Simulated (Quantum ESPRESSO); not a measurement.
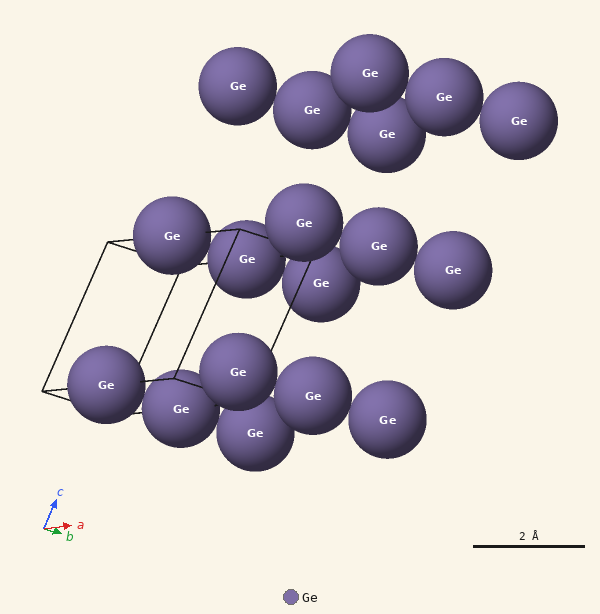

**Figure 1.** The structure (spheres-only view of the reduced cell, repeated 2 × 2 × 2, seen at an oblique angle). An atom can appear more than once, as a periodic image.

Single-point calculation, with input and output: Ge

System: Ge (1 atom in the cell).
Method: Kohn-Sham DFT of a periodic cell, PBEsol, GBRV 1.5 PBEsol, no spin polarisation (Quantum ESPRESSO 7.5).

The structure derives from a Materials Project entry.

Log:
```
This program is part of the open-source Quantum ESPRESSO suite
     for quantum simulation of materials; please cite
         "P. Giannozzi et al., J. Phys.:Condens. Matter 21 395502 (2009);
         "P. Giannozzi et al., J. Phys.:Condens. Matter 29 465901 (2017);
         "P. Giannozzi et al., J. Chem. Phys. 152 154105 (2020);
          URL
     in publications or presentations arising from this work. More details at

     K-points division:     npool     =       2
     Subspace diagonalization in iterative solution of the eigenvalue problem:
     a serial algorithm will be used

     G-vector sticks info
     --------------------
     sticks:   dense  smooth     PW     G-vecs:    dense   smooth      PW
     Sum         729     359    133                15251     5381    1159

     Using Slab Decomposition

     bravais-lattice index     =            0
     lattice parameter (alat)  =       5.6056  a.u.
     unit-cell volume          =     132.3147 (a.u.)^3
     number of atoms/cell      =            1
     number of atomic types    =            1
     number of electrons       =        14.00
     number of Kohn-Sham states=           13
     kinetic-energy cutoff     =      45.0000  Ry
     charge density cutoff     =     360.0000  Ry
     scf convergence threshold =      2.0E-10
     mixing beta               =       0.5000
     number of iterations used =            8  plain     mixing
     Exchange-correlation= SLA  PW   PSX  PSC
                           (   1   4  10   8   0   0   0)

     celldm(1)=   5.605591  celldm(2)=   0.000000  celldm(3)=   0.000000
     celldm(4)=   0.000000  celldm(5)=   0.000000  celldm(6)=   0.000000

     crystal axes: (cart. coord. in units of alat)
               a(1) = (   0.460843  -0.887470   0.004492 )
               a(2) = (   0.458500   0.886211   0.002615 )
               a(3) = (   0.006863  -0.000974   0.921397 )

     reciprocal axes: (cart. coord. in units 2 pi/alat)
               b(1) = (  1.087030 -0.562372 -0.008691 )
               b(2) = (  1.088566  0.565230 -0.007511 )
               b(3) = ( -0.008390  0.001138  1.085372 )

     PseudoPot. # 1 for Ge read from file:
     ge_pbesol_v1.4.uspp.F.UPF
     Pseudo is Ultrasoft + core correction, Zval = 14.0
     Generated by new atomic code, or converted to UPF format
     Using radial grid of  873 points,  6 beta functions with:
                l(1) =   0
                l(2) =   0
                l(3) =   1
                l(4) =   1
                l(5) =   2
                l(6) =   2
     Q(r) pseudized with  8 coefficients,  rinner =    1.400   1.400   1.400
                                                       1.400   1.400

     atomic species   valence    mass     pseudopotential
     Ge               14.00    72.63000     Ge( 1.00)

     No symmetry found

   Cartesian axes

     site n.     atom                  positions (alat units)
         1        Ge     tau(   1) = (   0.4745415  -0.0031059  -0.0028038  )

     number of k points=   606  Fermi-Dirac smearing, width (Ry)=  0.0037

     Number of k-points >= 100: set verbosity='high' to print them.

     Dense  grid:    15251 G-vectors     FFT dimensions: (  36,  36,  32)

     Smooth grid:     5381 G-vectors     FFT dimensions: (  24,  24,  24)

     Initial potential from superposition of free atoms

     starting charge      13.9992, renormalised to      14.0000
     Starting wfcs are    9 randomized atomic wfcs +    4 random wfcs

     Self-consistent Calculation

     iteration #  1     ecut=    45.00 Ry     beta= 0.50
     Davidson diagonalization with overlap
     ethr =  1.00E-02,  avg # of iterations =  4.5

     Threshold (ethr) on eigenvalues was too large:
     Diagonalizing with lowered threshold

     Davidson diagonalization with overlap
     ethr =  2.55E-05,  avg # of iterations =  3.9

     total energy              =    -213.17453954 Ry
     estimated scf accuracy    <       0.00362788 Ry

     iteration #  2     ecut=    45.00 Ry     beta= 0.50
     Davidson diagonalization with overlap
     ethr =  2.59E-05,  avg # of iterations =  1.0

     total energy              =    -213.17477318 Ry
     estimated scf accuracy    <       0.00050988 Ry

     iteration #  3     ecut=    45.00 Ry     beta= 0.50
     Davidson diagonalization with overlap
     ethr =  3.64E-06,  avg # of iterations =  1.2

     total energy              =    -213.17478594 Ry
     estimated scf accuracy    <       0.00004396 Ry

     iteration #  4     ecut=    45.00 Ry     beta= 0.50
     Davidson diagonalization with overlap
     ethr =  3.14E-07,  avg # of iterations =  1.1

     total energy              =    -213.17478702 Ry
     estimated scf accuracy    <       0.00000048 Ry

     iteration #  5     ecut=    45.00 Ry     beta= 0.50
     Davidson diagonalization with overlap
     ethr =  3.46E-09,  avg # of iterations =  2.9

     total energy              =    -213.17478715 Ry
     estimated scf accuracy    <       0.00000002 Ry

     iteration #  6     ecut=    45.00 Ry     beta= 0.50
     Davidson diagonalization with overlap
     ethr =  1.73E-10,  avg # of iterations =  2.1

     total energy              =    -213.17478716 Ry
     estimated scf accuracy    <          3.1E-09 Ry

     iteration #  7     ecut=    45.00 Ry     beta= 0.50
     Davidson diagonalization with overlap
     ethr =  2.20E-11,  avg # of iterations =  2.0

     End of self-consistent calculation

     Number of k-points >= 100: set verbosity='high' to print the bands.

     the Fermi energy is    10.0664 ev

!    total energy              =    -213.17478716 Ry
     estimated scf accuracy    <          2.7E-11 Ry
     smearing contrib. (-TS)   =      -0.00032463 Ry
     internal energy E=F+TS    =    -213.17446253 Ry

     The total energy is F=E-TS. E is the sum of the following terms:
     one-electron contribution =    -119.03221494 Ry
     hartree contribution      =      73.33054397 Ry
     xc contribution           =     -57.59831577 Ry
     ewald contribution        =    -109.87447579 Ry

     convergence has been achieved in   7 iterations

     Forces acting on atoms (cartesian axes, Ry/au):

     atom    1 type  1   force =     0.00000000    0.00000000    0.00000000

     Total force =     0.000000     Total SCF correction =     0.000000

     Computing stress (Cartesian axis) and pressure

          total   stress  (Ry/bohr**3)                   (kbar)     P=      -38.59
   0.00000562  -0.00000599  -0.00002109            0.83       -0.88       -3.10
  -0.00000599  -0.00034124   0.00000506           -0.88      -50.20        0.74
  -0.00002109   0.00000506  -0.00045131           -3.10        0.74      -66.39

=------------------------------------------------------------------------------=
   JOB DONE.
=------------------------------------------------------------------------------=
```

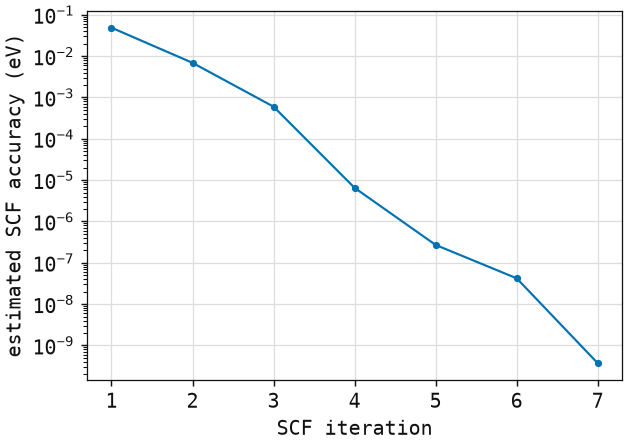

**Figure 2.** Convergence of the self-consistent field: estimated SCF accuracy against the iteration. The field takes 7 iterations in all.

This output came from the following input.

Input:
```
&CONTROL
  calculation = 'scf'
  prefix = 'pwscf'
  outdir = './tmp'
  pseudo_dir = './pseudo'
  tprnfor = .true.
  tstress = .true.
  disk_io = 'nowf'
/
&SYSTEM
  ibrav = 0
  nat = 1
  ntyp = 1
  ecutwfc = 45
  ecutrho = 360
  nbnd = 13
  occupations = 'smearing'
  smearing = 'fd'
  degauss = 0.00367493
/
&ELECTRONS
  conv_thr = 2d-10
  electron_maxstep = 120
  mixing_beta = 0.5
/
ATOMIC_SPECIES
Ge    72.6300 ge_pbesol_v1.4.uspp.F.UPF
CELL_PARAMETERS angstrom
   1.3670230000   -2.6325480000    0.0133260000
   1.3600710000    2.6288130000    0.0077580000
   0.0203590000   -0.0028880000    2.7331880000
ATOMIC_POSITIONS crystal
Ge     0.5176120000    0.5148350000   -0.0070280000
K_POINTS automatic
11 11 10 0 0 0
```

Command:
```bash
OMP_NUM_THREADS=1 mpirun -n 2 pw.x -nk 2 -in pw.in > pw.out
```

Summary:

| quantity | value |
| --- | --- |
| outcome | converged |
| space group (tolerance 0.01 Å) | P-1 (2) |
| electrons treated | 14 |
| free energy | −2900.3907 eV |
| Fermi energy | 10.066 eV |
| gap on the k-point mesh | none (metallic) |
| pressure | −3.86 GPa |
| largest force (length of the vector) | under 0.001 eV/Å |
| hardware | 2 threads of Arm Neoverse V1, 24 GiB of memory available, shared host |
| wall time | 32 s (CPU time 64 s) |
| peak memory | 0.22 GiB |
